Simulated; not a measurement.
## Geometry relaxation, with input and output: Al17GaN18 (part 3 of 3)

The same run, continued: Al17GaN18 (defect cell, 36 atoms in the cell); DFT PBEsol, scalar-relativistic, plane waves, PAW, no spin polarisation; cutoff 420 eV, 2×2×2 k-mesh, Gaussian smearing of 0.02 eV. The structure derives from a Materials Project entry. It belongs to a series of runs on one base structure; here: Ga_Al, charge +0, atoms relaxed at the host's cell.

Trajectory as extended XYZ, continued:
```
36
Lattice="4.6707 2.6966 -4.9836 0.0000 -5.3932 -4.9836 -4.6707 2.6966 -4.9836" Properties=species:S:1:pos:R:3:forces:R:3 step=2 energy=-19524.06319
Ga    0.0000   -1.7977   -2.4898    0.0000   0.0000   0.0178
Al   -1.5574    0.9027   -2.4967   -0.0196  -0.0358  -0.0012
Al   -1.5534    0.8974   -7.4803   -0.0212   0.0349  -0.0012
Al    1.5534    0.8974   -7.4803    0.0212   0.0349  -0.0012
Al    1.5574    0.9027   -2.4967    0.0196  -0.0358  -0.0012
Al   -3.1107   -1.8001   -7.4803   -0.0409   0.0009  -0.0012
Al    0.0000   -1.7977   -7.4824    0.0000   0.0000  -0.0001
Al    0.0000    3.5955   -7.4772    0.0000   0.0000  -0.0380
Al    3.1107   -1.8001   -7.4803    0.0409   0.0009  -0.0012
Al    3.1094    1.8003   -4.9828    0.0226  -0.0131   0.0100
Al    1.5570   -0.8988   -9.9727    0.0037   0.0021  -0.0158
Al   -3.1094    1.8003   -4.9828   -0.0226  -0.0131   0.0100
Al    0.0000    1.7976   -4.9890    0.0000  -0.0043  -0.0158
Al    0.0000   -3.5968   -4.9961    0.0000   0.0055   0.0447
Al    0.0000    1.7926   -9.9664    0.0000   0.0261   0.0100
Al   -1.5580   -0.8982   -4.9961    0.0048  -0.0028   0.0447
Al   -1.5570   -0.8988   -9.9727   -0.0037   0.0021  -0.0158
Al    1.5580   -0.8982   -4.9961   -0.0048  -0.0028   0.0447
N     0.0000    3.5955  -10.5294    0.0000   0.0000   0.4461
N     3.1124   -1.7984  -10.5617    0.0076  -0.0086  -0.0189
N    -1.5568    0.9003   -5.5781   -0.0113  -0.0023  -0.0189
N     1.5568    0.9003   -5.5781    0.0113  -0.0023  -0.0189
N    -3.1124   -1.7984  -10.5617   -0.0076  -0.0086  -0.0189
N     1.5557    0.8980  -10.5617   -0.0037   0.0109  -0.0189
N     0.0000   -1.7977   -5.5802    0.0000   0.0000  -0.0186
N     0.0000   -1.7977  -10.5586    0.0000   0.0000   0.0093
N    -1.5557    0.8980  -10.5617    0.0037   0.0109  -0.0189
N     3.0967    1.8076   -8.0785   -0.3833   0.2213  -0.1570
N     1.5562   -0.8993  -13.0490    0.0355   0.0205   0.0027
N    -3.0967    1.8076   -8.0785    0.3833   0.2213  -0.1570
N     0.0000    1.7986   -8.0654    0.0000  -0.0410   0.0027
N     0.0000   -3.5951   -8.0698    0.0000  -0.0088   0.0163
N     0.0000    1.7780  -13.0621    0.0000  -0.4426  -0.1570
N    -1.5565   -0.8991   -8.0698   -0.0076   0.0044   0.0163
N    -1.5562   -0.8993  -13.0490   -0.0355   0.0205   0.0027
N     1.5565   -0.8991   -8.0698    0.0076   0.0044   0.0163
36
Lattice="4.6707 2.6966 -4.9836 0.0000 -5.3932 -4.9836 -4.6707 2.6966 -4.9836" Properties=species:S:1:pos:R:3:forces:R:3 step=3 energy=-19524.08297
Ga    0.0000   -1.7977   -2.4864    0.0000   0.0000  -0.0135
Al   -1.5585    0.9040   -2.4964   -0.0136  -0.0198   0.0021
Al   -1.5517    0.8977   -7.4800   -0.0104   0.0217   0.0021
Al    1.5517    0.8977   -7.4800    0.0104   0.0217   0.0021
Al    1.5585    0.9040   -2.4964    0.0136  -0.0198   0.0021
Al   -3.1101   -1.8017   -7.4800   -0.0240  -0.0019   0.0021
Al    0.0000   -1.7977   -7.4842    0.0000   0.0000  -0.0087
Al    0.0000    3.5955   -7.4797    0.0000   0.0000  -0.0203
Al    3.1101   -1.8017   -7.4800    0.0240  -0.0019   0.0021
Al    3.1073    1.8015   -4.9778    0.0065  -0.0038   0.0047
Al    1.5573   -0.8986   -9.9741   -0.0041  -0.0024  -0.0108
Al   -3.1073    1.8015   -4.9778   -0.0065  -0.0038   0.0047
Al    0.0000    1.7972   -4.9905    0.0000   0.0047  -0.0108
Al    0.0000   -3.5980   -4.9994    0.0000  -0.0024   0.0303
Al    0.0000    1.7903   -9.9614    0.0000   0.0075   0.0047
Al   -1.5591   -0.8976   -4.9994   -0.0021   0.0012   0.0303
Al   -1.5573   -0.8986   -9.9741    0.0041  -0.0024  -0.0108
Al    1.5591   -0.8976   -4.9994    0.0021   0.0012   0.0303
N     0.0000    3.5955  -10.5060    0.0000   0.0000   0.0268
N     3.1123   -1.7995  -10.5628    0.0044  -0.0029  -0.0147
N    -1.5577    0.9011   -5.5792   -0.0047  -0.0024  -0.0147
N     1.5577    0.9011   -5.5792    0.0047  -0.0024  -0.0147
N    -3.1123   -1.7995  -10.5628   -0.0044  -0.0029  -0.0147
N     1.5546    0.8985  -10.5628   -0.0003   0.0053  -0.0147
N     0.0000   -1.7977   -5.5821    0.0000   0.0000   0.0114
N     0.0000   -1.7977  -10.5599    0.0000   0.0000   0.0191
N    -1.5546    0.8985  -10.5628    0.0003   0.0053  -0.0147
N     3.0817    1.8163   -8.0860   -0.0336   0.0194  -0.0134
N     1.5579   -0.8983  -13.0463    0.0229   0.0132   0.0006
N    -3.0817    1.8163   -8.0860    0.0336   0.0194  -0.0134
N     0.0000    1.7966   -8.0627    0.0000  -0.0264   0.0006
N     0.0000   -3.5959   -8.0701    0.0000  -0.0012   0.0087
N     0.0000    1.7606  -13.0696    0.0000  -0.0388  -0.0134
N    -1.5572   -0.8987   -8.0701   -0.0010   0.0006   0.0087
N    -1.5579   -0.8983  -13.0463   -0.0229   0.0132   0.0006
N     1.5572   -0.8987   -8.0701    0.0010   0.0006   0.0087
36
Lattice="4.6707 2.6966 -4.9836 0.0000 -5.3932 -4.9836 -4.6707 2.6966 -4.9836" Properties=species:S:1:pos:R:3:forces:R:3 step=4 energy=-19524.08247 accepted=F
Ga    0.0000   -1.7977   -2.4878    0.0000   0.0000   0.0180
Al   -1.5597    0.9015   -2.4962    0.0395   0.0576   0.0069
Al   -1.5532    0.9000   -7.4798    0.0301  -0.0630   0.0069
Al    1.5532    0.9000   -7.4798   -0.0301  -0.0630   0.0069
Al    1.5597    0.9015   -2.4962   -0.0395   0.0576   0.0069
Al   -3.1129   -1.8015   -7.4798    0.0697   0.0054   0.0069
Al    0.0000   -1.7977   -7.4841    0.0000   0.0000   0.0085
Al    0.0000    3.5955   -7.4834    0.0000   0.0000   0.0358
Al    3.1129   -1.8015   -7.4798   -0.0697   0.0054   0.0069
Al    3.1076    1.8013   -4.9767   -0.0184   0.0106  -0.0150
Al    1.5570   -0.8988   -9.9759    0.0021   0.0012   0.0267
Al   -3.1076    1.8013   -4.9767    0.0184   0.0106  -0.0150
Al    0.0000    1.7976   -4.9922    0.0000  -0.0025   0.0267
Al    0.0000   -3.5987   -4.9958    0.0000   0.0117  -0.0721
Al    0.0000    1.7907   -9.9603    0.0000  -0.0213  -0.0150
Al   -1.5597   -0.8972   -4.9958    0.0101  -0.0059  -0.0721
Al   -1.5570   -0.8988   -9.9759   -0.0021   0.0012   0.0267
Al    1.5597   -0.8972   -4.9958   -0.0101  -0.0059  -0.0721
N     0.0000    3.5955  -10.5050    0.0000   0.0000  -0.0029
N     3.1125   -1.7999  -10.5637    0.0046  -0.0111   0.0083
N    -1.5582    0.9010   -5.5801   -0.0119   0.0016   0.0083
N     1.5582    0.9010   -5.5801    0.0119   0.0016   0.0083
N    -3.1125   -1.7999  -10.5637   -0.0046  -0.0111   0.0083
N     1.5544    0.8989  -10.5637   -0.0073   0.0096   0.0083
N     0.0000   -1.7977   -5.5801    0.0000   0.0000   0.0262
N     0.0000   -1.7977  -10.5601    0.0000   0.0000  -0.0340
N    -1.5544    0.8989  -10.5637    0.0073   0.0096   0.0083
N     3.0806    1.8169   -8.0868    0.0001  -0.0001   0.0172
N     1.5593   -0.8975  -13.0463   -0.0173  -0.0100   0.0005
N    -3.0806    1.8169   -8.0868   -0.0001  -0.0001   0.0172
N     0.0000    1.7950   -8.0627    0.0000   0.0200   0.0005
N     0.0000   -3.5964   -8.0699    0.0000  -0.0263  -0.0050
N     0.0000    1.7594  -13.0704    0.0000   0.0001   0.0172
N    -1.5577   -0.8984   -8.0699   -0.0227   0.0131  -0.0050
N    -1.5593   -0.8975  -13.0463    0.0173  -0.0100   0.0005
N     1.5577   -0.8984   -8.0699    0.0227   0.0131  -0.0050
36
Lattice="4.6707 2.6966 -4.9836 0.0000 -5.3932 -4.9836 -4.6707 2.6966 -4.9836" Properties=species:S:1:pos:R:3:forces:R:3 step=5 energy=-19524.08333
Ga    0.0000   -1.7977   -2.4874    0.0000   0.0000  -0.0001
Al   -1.5588    0.9035   -2.4962   -0.0006  -0.0011   0.0014
Al   -1.5520    0.8982   -7.4798   -0.0007   0.0011   0.0014
Al    1.5520    0.8982   -7.4798    0.0007   0.0011   0.0014
Al    1.5588    0.9035   -2.4962    0.0006  -0.0011   0.0014
Al   -3.1107   -1.8017   -7.4798   -0.0013   0.0001   0.0014
Al    0.0000   -1.7977   -7.4838    0.0000   0.0000  -0.0018
Al    0.0000    3.5955   -7.4811    0.0000   0.0000  -0.0032
Al    3.1107   -1.8017   -7.4798    0.0013   0.0001   0.0014
Al    3.1073    1.8015   -4.9774    0.0004  -0.0002  -0.0019
Al    1.5573   -0.8986   -9.9747   -0.0011  -0.0006  -0.0004
Al   -3.1073    1.8015   -4.9774   -0.0004  -0.0002  -0.0019
Al    0.0000    1.7972   -4.9910    0.0000   0.0013  -0.0004
Al    0.0000   -3.5985   -4.9984    0.0000  -0.0014   0.0006
Al    0.0000    1.7903   -9.9610    0.0000   0.0005  -0.0019
Al   -1.5595   -0.8974   -4.9984   -0.0013   0.0007   0.0006
Al   -1.5573   -0.8986   -9.9747    0.0011  -0.0006  -0.0004
Al    1.5595   -0.8974   -4.9984    0.0013   0.0007   0.0006
N     0.0000    3.5955  -10.5050    0.0000   0.0000   0.0021
N     3.1125   -1.7999  -10.5635    0.0003   0.0015   0.0001
N    -1.5582    0.9011   -5.5798    0.0012  -0.0010   0.0001
N     1.5582    0.9011   -5.5798   -0.0012  -0.0010   0.0001
N    -3.1125   -1.7999  -10.5635   -0.0003   0.0015   0.0001
N     1.5543    0.8989  -10.5635    0.0015  -0.0005   0.0001
N     0.0000   -1.7977   -5.5803    0.0000   0.0000  -0.0011
N     0.0000   -1.7977  -10.5598    0.0000   0.0000  -0.0008
N    -1.5543    0.8989  -10.5635   -0.0015  -0.0005   0.0001
N     3.0801    1.8172   -8.0865   -0.0017   0.0010   0.0009
N     1.5590   -0.8977  -13.0463   -0.0008  -0.0005  -0.0002
N    -3.0801    1.8172   -8.0865    0.0017   0.0010   0.0009
N     0.0000    1.7953   -8.0626    0.0000   0.0010  -0.0002
N     0.0000   -3.5963   -8.0698    0.0000   0.0009  -0.0003
N     0.0000    1.7589  -13.0702    0.0000  -0.0020   0.0009
N    -1.5576   -0.8984   -8.0698    0.0007  -0.0004  -0.0003
N    -1.5590   -0.8977  -13.0463    0.0008  -0.0005  -0.0002
N     1.5576   -0.8984   -8.0698   -0.0007  -0.0004  -0.0003
```

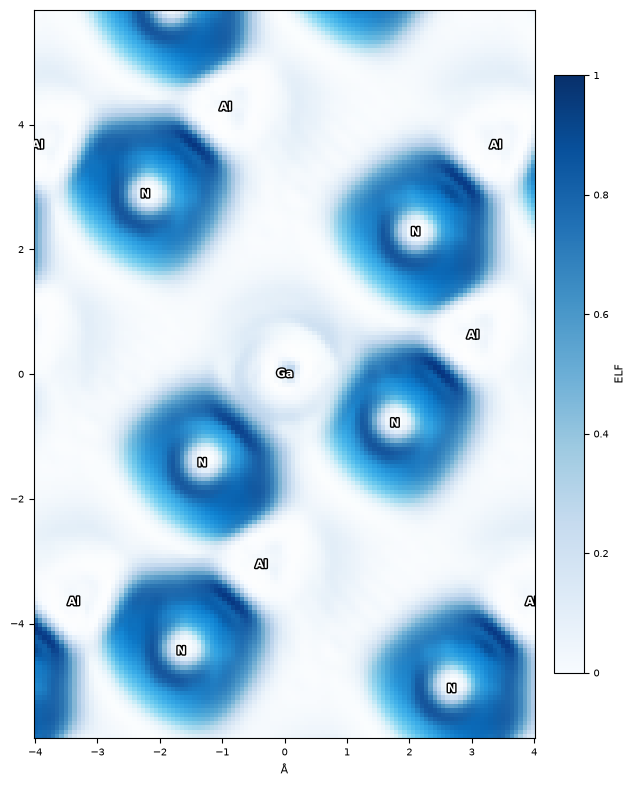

Fig. 1: Electron localisation function on the (011̄) plane of the calculation cell. Atoms in the plane: Ga, Al and N. Al–N (1.89 Å): the ELF is about 0.85 at the midpoint. Ga–N (1.94 Å): the ELF is about 0.45 at the midpoint. In a PAW calculation such maps are meaningful between the atoms, not at the nuclei.

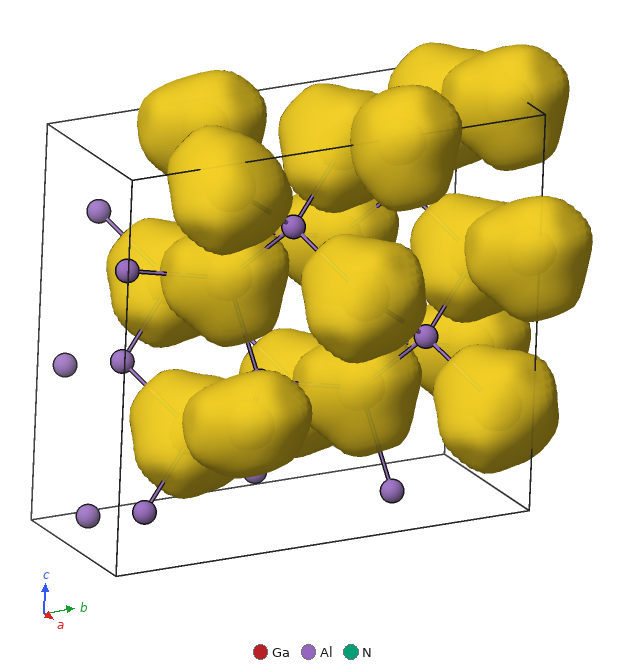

Fig. 2: Isosurface of the ELF at 0.65 (yellow), seen slightly off an axis. Core shells and regions of very low density are left out. Sticks mark near contacts. The outline is the calculation cell. Values along some short contacts: Ga–N (1.94 Å): the ELF is about 0.45 at the midpoint.

Summary:

```tsv
quantity	value
outcome	converged
electrons treated	154
free energy	−19524.0833 eV
Fermi energy	9.589 eV
gap on the k-point mesh	5.12 eV
final volume	376.61 Å³
largest force (length of the vector) at the end	0.003 eV/Å
wall time	13 s (CPU time 94 s)
peak memory	0.76 GiB
```

Hardware used: 8 threads of Arm Neoverse V1. The machine was shared, and the program was a development build.
